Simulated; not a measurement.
# Band-structure calculation, with input and output: Mg2PbO4 (part 1 of 2)

The run: band-structure calculation of Mg2PbO4 (Pbam, 14 atoms in the cell). Method and program: DFT, PBE with spin-orbit coupling, plane waves, PAW.

The structure derives from a Materials Project entry. The geometry comes from this level: r2SCAN. Figures and captions count atoms from 1; the log counts them from 0 in places.

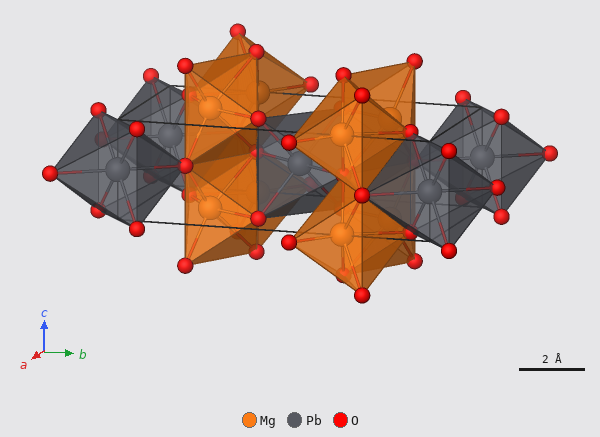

*The structure as given in the input (polyhedral view of the cell of the calculation, seen slightly off an axis; polyhedra are completed across the faces of the cell). An atom can appear more than once, as a periodic image.*

**The input**
```yaml
crystal:
  lattice:
    - [5.2135469739, 0.0, 0.0]
    - [0.0, 10.1580391852, 0.0]
    - [0.0, 0.0, 3.1631947463]
  atoms:
    - { symbol: Mg, position: [0.0206379438, 0.2846965103, 0.0] }
    - { symbol: Mg, position: [0.4793620562, 0.7846965103, 0.0] }
    - { symbol: Mg, position: [0.5206379438, 0.2153034897, 0.0] }
    - { symbol: Mg, position: [0.9793620562, 0.7153034897, 0.0] }
    - { symbol: Pb, position: [0.0, 0.0, 0.5] }
    - { symbol: Pb, position: [0.5, 0.5, 0.5] }
    - { symbol: O, position: [0.2284289625, 0.8218730918, 0.5] }
    - { symbol: O, position: [0.2131153533, 0.0975875692, 0.0] }
    - { symbol: O, position: [0.2868846467, 0.5975875692, 0.0] }
    - { symbol: O, position: [0.2715710375, 0.3218730918, 0.5] }
    - { symbol: O, position: [0.7284289625, 0.6781269082, 0.5] }
    - { symbol: O, position: [0.7131153533, 0.4024124308, 0.0] }
    - { symbol: O, position: [0.7868846467, 0.9024124308, 0.0] }
    - { symbol: O, position: [0.7715710375, 0.1781269082, 0.5] }
kpoints:
  mp_grid: { grid: [6, 4, 8] }
  band_path:
    path:
      - [0.0, 0.0, 0.0]
      - [0.5, 0.0, 0.0]
      - [0.5, 0.5, 0.0]
      - [0.0, 0.5, 0.0]
      - [0.0, 0.0, 0.5]
      - [0.5, 0.0, 0.5]
      - [0.5, 0.5, 0.5]
      - [0.0, 0.5, 0.5]
    npoints: 1
hamiltonian:
  xc: pbe
scf:
  occupations: { method: fixed }
  n_extra_bands: 14
magnetization:
  noncollinear: true
  spin_orbit: true
output:
  forces: true
  stress: true
  eigenvalues: true
  write_density: true
  write_potential: true
  elf: true
  volumetric_format: npy
```

Hardware: 1 × NVIDIA H100 80GB HBM3, 2 threads of AMD EPYC (Zen 3), 144 GiB of memory available, shared host.

**The program's output**
```
scf.n_extra_bands = 14 over 116 filled bands (N_el = 116.0): the run solves 130 bands
Engine: dft, x86_64-unknown-linux-gnu
Pseudopotentials: kind: paw_fr
Pseudopotential: Mg, paw_fr, valence charge 10, recommended cutoff 420 eV (normal), Mg.paw#standard-fr
Pseudopotential: Pb, paw_fr, valence charge 14, recommended cutoff 420 eV (normal), Pb.paw#standard-fr
Pseudopotential: O, paw_fr, valence charge 6, recommended cutoff 420 eV (normal), O.paw#standard-fr
Functional definition: PBE
  parameter kappa = 0.804
  parameter beta = 0.06672455060314922
  exchange = pbe_x(kappa = kappa, mu = beta*pi^2/3)
  correlation = pbe_c(beta = beta)
non-collinear run that drives no moment, with spin-orbit: no starting moment large enough to seed its density (crystal.atoms[].spin), no starting occupations that ask for one, no magnetisation constraint and no magnetic field, so the semilocal B_xc is pinned to zero
Crystal: 14 atoms, lattice volume = 167.521 Å³
Basis set: ecut = 420 eV, 3263 PW (Γ), exchange–correlation on 72×144×48 points (8 copies of the dense FFT grid, shifted against one another)
Bands: 130, of which v1, the nominal top of the filled ones, is band 116 counted from 1 (115 counted from 0)
Symmetry: 8 space group operations + 8 with time reversal
Magnetic group: BNS 55.354 (UNI 452), of the structure as read, at distance tolerance 5.5e-5 Å
k-points: 60 of 192
Projection manifold: j_resolved (fully-relativistic pseudo-atomic orbitals)
Non-local potential: Mg, projectors of the file, l = 0: 3, l = 1: 4, l = 2: 2
Non-local potential: Pb, projectors of the file, l = 0: 2, l = 1: 4, l = 2: 4, l = 3: 4
Non-local potential: O, projectors of the file, l = 0: 2, l = 1: 4, l = 2: 2
PAW form: soft (Blöchl's): semilocal exchange-correlation on the pseudo side does not see the compensation charge
PAW one-centre angular grid: Mg, 110 points (default); XC on 96 Gauss nodes
PAW one-centre angular grid: Pb, 590 points (default); XC on 96 Gauss nodes
PAW one-centre angular grid: O, 110 points (default); XC on 64 Gauss nodes
Initial density: superposition of atomic densities (chi_scale 0.1, normalization cell, long waves kept (reshape's long-wave potential 0.10 eV rms))
Initial wavefunctions: pseudopotential atomic-orbital guess
Functional: x = pbe(κ = 0.804, μ = 0.2195149727645171), c = pbe(β = 0.06672455060314922)
SCF iter   1: F=—  HF=-36134.258696 eV  |F-HF|=—  |Δ(HF+E_count)|=         —  Δρ=7.90e-2  dr2=1.32e1  dr2_m=0.00e0 (ungated)  ethr=3.10e-3  |M|=0.00e0 ∫|m|=0.00e0 μB  |m|>n=0.0e0 m-floor=0.0e0 τ_xc=0.0e0  β_m=0.30  ⟨swp⟩=5.5  Hψ=18078  notcnv=0  defer=600
preconditioner: auto → Resta (q_TF=auto, 2.566 Å⁻¹)  ε∞=4.4  [insulator: Δε(μ)=1.809 eV  Ē_g=14.299 eV  n_scr=50 (ndim 8)  ℏωp=26.3 eV  f_vac=0.011  ε∞_Penn≈4.4]
spin=Noncollinear: Resta preconditioning applied to the charge; magnetization (m_x, m_y, m_z) channels mix plain (no charge-response kernel on spin).
SCF iter   2: F=—  HF=-36132.044913 eV  |F-HF|=—  |Δ(HF+E_count)|=    2.21e0  Δρ=5.41e-2  dr2=6.04e0  dr2_m=0.00e0 (ungated)  ethr=3.10e-3  |M|=0.00e0 ∫|m|=0.00e0 μB  |m|>n=0.0e0 m-floor=0.0e0 τ_xc=0.0e0  β_m=0.56  ⟨swp⟩=3.3  Hψ=7170  notcnv=0  defer=600
SCF iter   3: F=—  HF=-36130.458699 eV  |F-HF|=—  |Δ(HF+E_count)|=    1.59e0  Δρ=1.38e-2  dr2=4.82e-1  dr2_m=0.00e0 (ungated)  ethr=3.10e-3  |M|=0.00e0 ∫|m|=0.00e0 μB  |m|>n=0.0e0 m-floor=0.0e0 τ_xc=0.0e0  β_m=0.60  ⟨swp⟩=3.2  Hψ=7100  notcnv=0  defer=600
SCF iter   4: F=—  HF=-36130.391223 eV  |F-HF|=—  |Δ(HF+E_count)|=   6.75e-2  Δρ=6.54e-3  dr2=6.66e-2  dr2_m=0.00e0 (ungated)  ethr=4.15e-4  |M|=0.00e0 ∫|m|=0.00e0 μB  |m|>n=0.0e0 m-floor=0.0e0 τ_xc=0.0e0  β_m=0.67  ⟨swp⟩=3.0  Hψ=6114  notcnv=0  defer=600
SCF iter   5: F=—  HF=-36130.398164 eV  |F-HF|=—  |Δ(HF+E_count)|=   6.94e-3  Δρ=4.48e-3  dr2=3.45e-2  dr2_m=0.00e0 (ungated)  ethr=5.74e-5  |M|=0.00e0 ∫|m|=0.00e0 μB  |m|>n=0.0e0 m-floor=0.0e0 τ_xc=0.0e0  β_m=0.62  ⟨swp⟩=3.3  Hψ=6822  notcnv=0  defer=600
SCF iter   6: F=—  HF=-36130.397019 eV  |F-HF|=—  |Δ(HF+E_count)|=   1.15e-3  Δρ=1.14e-3  dr2=2.84e-3  dr2_m=0.00e0 (ungated)  ethr=2.97e-5  |M|=0.00e0 ∫|m|=0.00e0 μB  |m|>n=0.0e0 m-floor=0.0e0 τ_xc=0.0e0  β_m=0.75  ⟨swp⟩=3.0  Hψ=5450  notcnv=0  defer=600
SCF iter   7: F=—  HF=-36130.398973 eV  |F-HF|=—  |Δ(HF+E_count)|=   1.95e-3  Δρ=2.93e-4  dr2=1.93e-4  dr2_m=0.00e0 (ungated)  ethr=2.44e-6  |M|=0.00e0 ∫|m|=0.00e0 μB  |m|>n=0.0e0 m-floor=0.0e0 τ_xc=0.0e0  β_m=0.87  ⟨swp⟩=3.1  Hψ=7244  notcnv=0  defer=600
SCF iter   8: F=—  HF=-36130.398069 eV  |F-HF|=—  |Δ(HF+E_count)|=   9.04e-4  Δρ=7.87e-5  dr2=1.85e-5  dr2_m=0.00e0 (ungated)  ethr=1.66e-7  |M|=0.00e0 ∫|m|=0.00e0 μB  |m|>n=0.0e0 m-floor=0.0e0 τ_xc=0.0e0  β_m=0.92  ⟨swp⟩=2.3  Hψ=5939  notcnv=0  defer=600
SCF iter   9: F=—  HF=-36130.398669 eV  |F-HF|=—  |Δ(HF+E_count)|=   6.00e-4  Δρ=2.47e-5  dr2=1.26e-6  dr2_m=0.00e0 (ungated)  ethr=1.60e-8  |M|=0.00e0 ∫|m|=0.00e0 μB  |m|>n=0.0e0 m-floor=0.0e0 τ_xc=0.0e0  β_m=0.96  ⟨swp⟩=2.2  Hψ=5552  notcnv=0  defer=600
SCF iter  10: F=-36130.398671 eV  HF=-36130.398671 eV  |F-HF|=6.60e-8  |Δ(HF+E_count)|=   1.99e-6  Δρ=5.60e-6  dr2=5.46e-8  dr2_m=0.00e0 (ungated)  ethr=8.62e-11  |M|=0.00e0 ∫|m|=0.00e0 μB  |m|>n=0.0e0 m-floor=0.0e0 τ_xc=0.0e0  ⟨swp⟩=24.4  Hψ=47347  notcnv=0
SCF 1 converged in 10 iterations: F = -36130.398671 eV  dr2 = 5.46e-8
  greatest PAW one-centre occupation: 1.000 electrons in one spin orbital (limit 2), on the Mg atom at site 3 (counted from 0), in its partial waves of l = 0
```

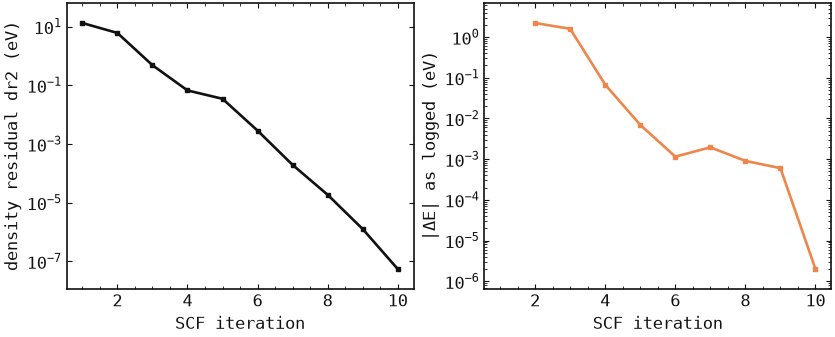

*Convergence of the self-consistent field: density residual dr2 and size of the energy change against the SCF iteration.*

The residual falls at every step.

```
NSCF: frozen V_eff on 8 k-points
SCF converged after 10 iterations
Magnetization: |M| = 0.0000 μB,  M = (+0.0000, +0.0000, +0.0000) μB
Absolute magnetization: 0.0000 μB (∫|m|)
  site 0: m = (+0.0000, +0.0000, +0.0000) μB, |m| = 0.0000 μB  (R = 0.83 Å)
  site 1: m = (+0.0000, +0.0000, +0.0000) μB, |m| = 0.0000 μB  (R = 0.83 Å)
  site 2: m = (+0.0000, +0.0000, +0.0000) μB, |m| = 0.0000 μB  (R = 0.83 Å)
  site 3: m = (+0.0000, +0.0000, +0.0000) μB, |m| = 0.0000 μB  (R = 0.83 Å)
  site 4: m = (+0.0000, +0.0000, +0.0000) μB, |m| = 0.0000 μB  (R = 0.89 Å)
  site 5: m = (+0.0000, +0.0000, +0.0000) μB, |m| = 0.0000 μB  (R = 0.89 Å)
  site 6: m = (+0.0000, +0.0000, +0.0000) μB, |m| = 0.0000 μB  (R = 0.86 Å)
  site 7: m = (+0.0000, +0.0000, +0.0000) μB, |m| = 0.0000 μB  (R = 0.83 Å)
  site 8: m = (+0.0000, +0.0000, +0.0000) μB, |m| = 0.0000 μB  (R = 0.83 Å)
  site 9: m = (+0.0000, +0.0000, +0.0000) μB, |m| = 0.0000 μB  (R = 0.86 Å)
  site 10: m = (+0.0000, +0.0000, +0.0000) μB, |m| = 0.0000 μB  (R = 0.86 Å)
  site 11: m = (+0.0000, +0.0000, +0.0000) μB, |m| = 0.0000 μB  (R = 0.83 Å)
  site 12: m = (+0.0000, +0.0000, +0.0000) μB, |m| = 0.0000 μB  (R = 0.83 Å)
  site 13: m = (+0.0000, +0.0000, +0.0000) μB, |m| = 0.0000 μB  (R = 0.86 Å)
Free energy (F): -36130.398671 eV
Harris-Foulkes:  -36130.398671 eV  (|F-HF|=6.60e-8)
Internal energy: -36130.398671 eV  (E = F + TS)
E sigma→0 (E₀):  -36130.398671 eV
Fermi energy:    7.700795 eV
--- Per-component energies (eV) ---
  E_band       = -1325.581498
  E_kinetic    = 2305.706740
  E_local      = -10707.348085  (includes V_loc(G=0)·N_el)
  E_nonlocal   = 1477.384538
  E_hartree    = 3936.932378
  E_xc         = -1147.111538
  E_vxc        = -1169.061878  (∫ρ·V_xc dr)
  E_paw        = -23349.655899  (= ΣΔE_a)
  E_vpaw       = -1106.157147  (= ΣTr[D̂ρ^β])
  E_aug_tail   = 0.019633  (compensation charges beyond the density's cutoff)
  E_ewald      = -8646.326438
  E_smearing   = -0.000000  (= −TS)
  E_closure    = -0.000000  (closes the sum)
  Σ components = -36130.398671   (vs F -36130.398671, Δ=0.00e0)
--- Forces (eV/Å), atoms counted from 1 ---
  atom   1  Mg     0.00800476     0.03475136     0.00000000
  atom   2  Mg    -0.00800476     0.03475136     0.00000000
  atom   3  Mg     0.00800476    -0.03475136     0.00000000
  atom   4  Mg    -0.00800476    -0.03475136     0.00000000
  atom   5  Pb     0.00000000    -0.00000000     0.00000000
  atom   6  Pb     0.00000000     0.00000000     0.00000000
  atom   7  O      0.10562341    -0.14593353     0.00000000
  atom   8  O      0.21915025     0.09934002     0.00000000
  atom   9  O     -0.21915025     0.09934002     0.00000000
  atom  10  O     -0.10562341    -0.14593353     0.00000000
  atom  11  O      0.10562341     0.14593353     0.00000000
  atom  12  O      0.21915025    -0.09934002     0.00000000
  atom  13  O     -0.21915025    -0.09934002     0.00000000
  atom  14  O     -0.10562341     0.14593353     0.00000000
  max |Σ_I F_I| component: 1.39e-16 eV/Å
--- Stress (GPa, compression-positive) ---
        5.219009       0.000000       0.000000
        0.000000       5.225052       0.000000
        0.000000       0.000000       5.394218
  P = ⅓ Tr σ = 5.2794 GPa (52.794 kbar)
--- Band table (eV; the first three rows and the last of 60) ---
  k-point 0: bands = ["-65.2279", "-65.2279", "-65.2279", "-65.2279", "-65.2181", "-65.2181", "-65.2181", "-65.2181", "-32.1921", "-32.1921", "-32.1921", "-32.1921", "-32.1619", "-32.1619", "-32.1619", "-32.1619", "-31.9245", "-31.9245", "-31.9245", "-31.9245", "-31.8868", "-31.8868", "-31.8867", "-31.8867", "-31.8693", "-31.8693", "-31.8692", "-31.8692", "-31.8495", "-31.8495", "-31.8495", "-31.8495", "-10.5037", "-10.5037", "-10.4057", "-10.4057", "-9.8234", "-9.8234", "-9.5144", "-9.5144", "-9.4594", "-9.4594", "-9.0836", "-9.0836", "-8.9472", "-8.9472", "-8.9223", "-8.9223", "-8.5276", "-8.5276", "-8.4630", "-8.4630", "-7.9875", "-7.9875", "-7.9367", "-7.9367", "-6.5530", "-6.5530", "-6.5482", "-6.5482", "-6.2637", "-6.2637", "-6.2570", "-6.2570", "-5.5395", "-5.5395", "-5.4159", "-5.4159", "0.6505", "0.6505", "1.1955", "1.1955", "3.3461", "3.3461", "4.0571", "4.0571", "4.2594", "4.2594", "4.4917", "4.4917", "4.9842", "4.9842", "5.0925", "5.0925", "5.2079", "5.2079", "5.5671", "5.5671", "5.7412", "5.7412", "5.7556", "5.7556", "6.2887", "6.2887", "6.3377", "6.3377", "6.5926", "6.5926", "6.6453", "6.6453", "6.6887", "6.6887", "6.9038", "6.9038", "6.9695", "6.9695", "7.0428", "7.0428", "7.1619", "7.1619", "7.2500", "7.2500", "7.3936", "7.3936", "7.4386", "7.4386", "9.0878", "9.0878", "11.0139", "11.0139", "13.3301", "13.3301", "14.0012", "14.0012", "14.3274", "14.3274", "14.6116", "14.6116", "15.0875", "15.0875"]
```

Time and hardware: the run behind this (14 atoms in its input) took 16 s on one NVIDIA H100 GPU, with 2 threads of AMD EPYC 7R13 (Zen 3). The machine was shared with other jobs. The program was a development build.
